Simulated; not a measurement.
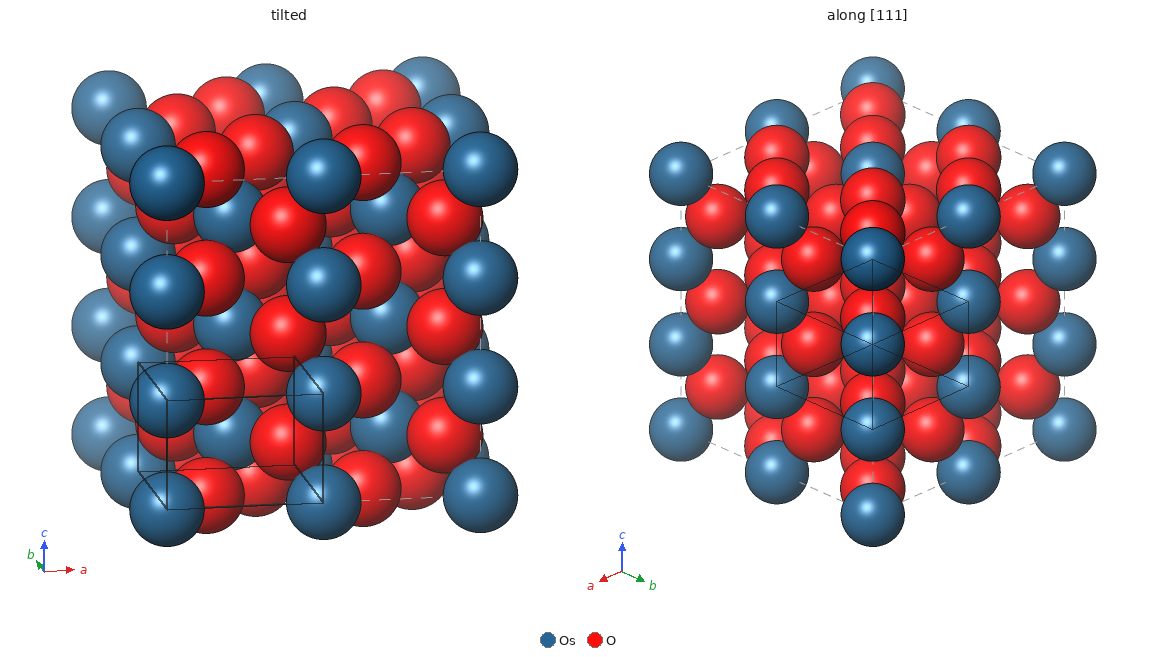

This space-filling model is shown slightly off an axis and along [111]. The drawing covers 2×2×3 cells, and the solid lines enclose one conventional unit cell. Cell: a = 4.597 Å, b = 4.597 Å, c = 3.228 Å, α = 90.00°, β = 90.00°, γ = 90.00°.

The material is OsO$_{2}$. Space group P4_2/mnm (No. 136), lattice primitive tetragonal. The arrangement is known as rutile. Cell content 2 Os, 4 O; Z = 2. Os bonds to six O in a distorted octahedral arrangement at about 2.0 Å. Around each O lie three Os at about 2.0 Å.

The initial geometry was a structure based on an entry of the Crystallography Open Database. It was relaxed at fixed volume with the program, DFT PBE, spin-orbit coupling, plane waves, PAW.

At this level of theory the run's own cell isn't at rest (stretched, at -9 GPa), so its distances can differ from those at equilibrium, the more so the softer the solid.

Cost: the PBE fixed-volume relaxation with spin-orbit coupling behind this (6 atoms in its input) took 2.2 min of wall time on 4 threads of Arm Neoverse V2, with a peak memory of 0.94 GiB. The host was shared, so the time is rough. The program was a development build.
